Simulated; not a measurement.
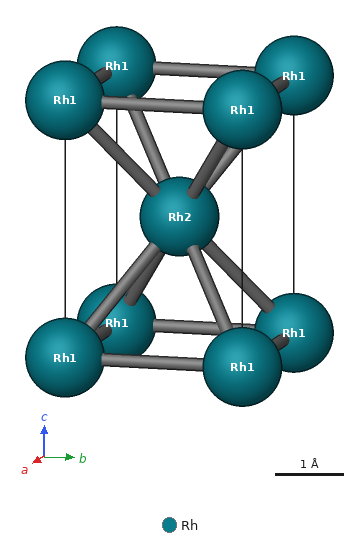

Figure 1. The structure as given in the input (ball-and-stick view of the reduced cell, seen slightly off an axis; atoms are numbered from 1 in the order of the input).

**Rh: one change and its effect**

System: Rh (I4/mmm, 2 atoms in the cell).
Method of run 1: DFT PBE, scalar-relativistic, plane waves, PAW, no spin polarisation.

The structure derives from a Materials Project entry. Text and figures count atoms from 1; the logs count them from 0 in places.

Input file, run 1:
```yaml
crystal:
  lattice:
    - [3.8679403904, 0.0, 0.0]
    - [0.0, 3.8679403904, 0.0]
    - [-1.9339701952, 0.0, 1.8989796758]
  atoms:
    - { symbol: Rh, position: [0.0, 0.0, 0.0] }
    - { symbol: Rh, position: [0.5, 0.5, 0.0] }
basis:
  ecutwfc: 420
kpoints:
  mp_grid: { grid: [9, 9, 18] }
hamiltonian:
  xc: pbe
scf:
  occupations: { method: gaussian, width: 0.1 }
output:
  forces: true
  stress: true
  eigenvalues: true
```

Launched with:
```bash
dft run input.yaml --threads 4 --pin off --max-ram 8192MiB --backend cpu --events-out ev --progress --plain --runs-dir out
```

Hardware: 4 threads of Arm Neoverse V1, 24 GiB of memory available, shared host.

Output, shortened to warnings, some set-up lines, iterations and results (run 1):
```
Basis set: ecut = 420 eV, 561 PW (Γ), exchange–correlation on 54×54×40 points (8 copies of the dense FFT grid, shifted against one another)
Symmetry: 16 space group operations
k-points: 250 of 1458
Initial density: superposition of atomic densities (neutral atoms: chi_scale 0, normalization atom), corrected by the library's trained network
[...]
SCF iter   1: F=—  HF=-12805.775678 eV  |F-HF|=—  |Δ(HF+E_count)|=         —  Δρ=2.73e-3  dr2=4.31e-4  ethr=1.77e-3  ⟨swp⟩=4.7  Hψ=20243  notcnv=0
SCF iter   2: F=—  HF=-12805.777236 eV  |F-HF|=—  |Δ(HF+E_count)|=   1.56e-3  Δρ=1.52e-3  dr2=1.30e-4  ethr=1.27e-6  ⟨swp⟩=2.4  Hψ=11844  notcnv=0
SCF iter   3: F=—  HF=-12805.777345 eV  |F-HF|=—  |Δ(HF+E_count)|=   1.09e-4  Δρ=3.47e-4  dr2=3.02e-5  ethr=3.82e-7  ⟨swp⟩=2.0  Hψ=7439  notcnv=0
SCF iter   4: F=—  HF=-12805.777337 eV  |F-HF|=—  |Δ(HF+E_count)|=   7.79e-6  Δρ=1.05e-4  dr2=1.89e-6  ethr=8.89e-8  ⟨swp⟩=2.1  Hψ=7345  notcnv=0
SCF iter   5: F=—  HF=-12805.777335 eV  |F-HF|=—  |Δ(HF+E_count)|=   2.08e-6  Δρ=2.74e-5  dr2=1.58e-7  ethr=5.55e-9  ⟨swp⟩=2.0  Hψ=7387  notcnv=0
SCF iter   6: F=-12805.777335 eV  HF=-12805.777335 eV  |F-HF|=1.98e-8  |Δ(HF+E_count)|=   3.88e-8  Δρ=1.08e-5  dr2=2.73e-8  ethr=2.94e-10  ⟨swp⟩=4.3  Hψ=16505  notcnv=0
SCF 1 converged in 6 iterations: F = -12805.777335 eV  dr2 = 2.73e-8
SCF converged after 6 iterations
Free energy (F): -12805.777335 eV
Harris-Foulkes:  -12805.777335 eV  (|F-HF|=1.98e-8)
Internal energy: -12805.763946 eV  (E = F + TS)
E sigma→0 (E₀):  -12805.770640 eV
Entropy (-TS):   -0.013389 eV (-6.694 meV/atom)
Fermi energy:    21.461315 eV
--- Per-component energies (eV) ---
  E_band       = -197.777833
  E_kinetic    = 1144.837159
  E_local      = -3206.336134  (includes V_loc(G=0)·N_el)
  E_nonlocal   = 709.062507
  E_hartree    = 1126.491415
  E_xc         = -443.226130
  E_vxc        = -556.357311  (∫ρ·V_xc dr)
  E_paw        = -7173.674060  (= ΣΔE_a)
  E_vpaw       = -541.978985  (= ΣTr[D̂ρ^β])
  E_aug_tail   = 0.001726  (compensation charges beyond the density's cutoff)
  E_ewald      = -4962.920429
  E_smearing   = -0.013389  (= −TS)
  E_closure    = -0.000000  (closes the sum)
  Σ components = -12805.777335   (vs F -12805.777335, Δ=0.00e0)
--- Forces (eV/Å), atoms counted from 1 ---
  atom   1  Rh     0.00000000     0.00000000     0.00000000
  atom   2  Rh    -0.00000000    -0.00000000    -0.00000000
  max |Σ_I F_I| component: 8.68e-30 eV/Å
--- Stress (GPa, compression-positive) ---
       -4.189002       0.000000       0.000000
       -0.000000      -4.189002       0.000000
        0.000000       0.000000      -0.009855
  P = ⅓ Tr σ = -2.7960 GPa (-27.960 kbar)
```

For run 2 the input was changed thus:
```diff
-  ecutwfc: 420
+  ecutwfc: "44.1 Ry"
```

How does run 2 compare with run 1?

The free energy of run 2 is 2.4 meV per atom lower, which measures how much it depends on this numerical setting. More plane waves can only lower the energy of a fixed Hamiltonian, so the higher cutoff gives the lower value. The number of SCF iterations is the same. The plane waves at Γ go from 561 to 963.

Output, shortened to warnings, some set-up lines, iterations and results (run 2):
```
Basis set: ecut = 600.0110667240353 eV, 963 PW (Γ), exchange–correlation on 64×64×48 points (8 copies of the dense FFT grid, shifted against one another)
Symmetry: 16 space group operations
k-points: 250 of 1458
Initial density: superposition of atomic densities (neutral atoms: chi_scale 0, normalization atom), corrected by the library's trained network
[...]
SCF iter   1: F=—  HF=-12805.780001 eV  |F-HF|=—  |Δ(HF+E_count)|=         —  Δρ=2.91e-3  dr2=4.28e-4  ethr=1.77e-3  ⟨swp⟩=4.8  Hψ=20674  notcnv=0
SCF iter   2: F=—  HF=-12805.782031 eV  |F-HF|=—  |Δ(HF+E_count)|=   2.03e-3  Δρ=1.59e-3  dr2=1.33e-4  ethr=1.26e-6  ⟨swp⟩=2.8  Hψ=12209  notcnv=0
SCF iter   3: F=—  HF=-12805.782113 eV  |F-HF|=—  |Δ(HF+E_count)|=   8.22e-5  Δρ=3.53e-4  dr2=3.12e-5  ethr=3.91e-7  ⟨swp⟩=2.1  Hψ=7561  notcnv=0
SCF iter   4: F=—  HF=-12805.782101 eV  |F-HF|=—  |Δ(HF+E_count)|=   1.22e-5  Δρ=1.16e-4  dr2=2.31e-6  ethr=9.19e-8  ⟨swp⟩=2.2  Hψ=7594  notcnv=0
SCF iter   5: F=-12805.782099 eV  HF=-12805.782099 eV  |F-HF|=3.10e-8  |Δ(HF+E_count)|=   2.15e-6  Δρ=1.87e-5  dr2=3.85e-8  ethr=6.81e-9  ⟨swp⟩=2.0  Hψ=7346  notcnv=0
SCF iter   6: F=-12805.782099 eV  HF=-12805.782099 eV  |F-HF|=1.08e-8  |Δ(HF+E_count)|=   1.66e-8  Δρ=8.56e-6  dr2=1.56e-8  ethr=1.13e-10  ⟨swp⟩=2.7  Hψ=16956  notcnv=0
SCF 1 converged in 6 iterations: F = -12805.782099 eV  dr2 = 1.56e-8
SCF converged after 6 iterations
Free energy (F): -12805.782099 eV
Harris-Foulkes:  -12805.782099 eV  (|F-HF|=1.08e-8)
Internal energy: -12805.768709 eV  (E = F + TS)
E sigma→0 (E₀):  -12805.775404 eV
Entropy (-TS):   -0.013390 eV (-6.695 meV/atom)
Fermi energy:    21.460375 eV
--- Per-component energies (eV) ---
  E_band       = -197.837218
  E_kinetic    = 1144.946390
  E_local      = -3206.305701  (includes V_loc(G=0)·N_el)
  E_nonlocal   = 708.960038
  E_hartree    = 1126.448471
  E_xc         = -443.248873
  E_vxc        = -556.388012  (∫ρ·V_xc dr)
  E_paw        = -7173.649150  (= ΣΔE_a)
  E_vpaw       = -541.954748  (= ΣTr[D̂ρ^β])
  E_aug_tail   = 0.000545  (compensation charges beyond the density's cutoff)
  E_ewald      = -4962.920429
  E_smearing   = -0.013390  (= −TS)
  E_closure    = -0.000000  (closes the sum)
  Σ components = -12805.782099   (vs F -12805.782099, Δ=0.00e0)
--- Forces (eV/Å), atoms counted from 1 ---
  atom   1  Rh    -0.00000000    -0.00000000     0.00000000
  atom   2  Rh     0.00000000     0.00000000    -0.00000000
  max |Σ_I F_I| component: 4.54e-30 eV/Å
--- Stress (GPa, compression-positive) ---
       -4.215300       0.000000       0.000000
        0.000000      -4.215301       0.000000
        0.000000       0.000000      -0.039159
  P = ⅓ Tr σ = -2.8233 GPa (-28.233 kbar)
```

The two runs side by side:

```tsv
quantity	run 1	run 2
outcome	converged	converged
free energy per atom (eV)	−6402.8887	−6402.8910
energy per atom, smearing taken to zero (eV)	−6402.8853	−6402.8877
gap on the mesh (eV)	0.00	0.00
pressure (GPa)	−2.80	−2.82
largest force (eV/Å)	0.000	0.000
SCF iterations	6	6
irreducible k-points	250	250
plane waves at Γ	561	963
wall time (shared host)	1.9 s	2.8 s
```
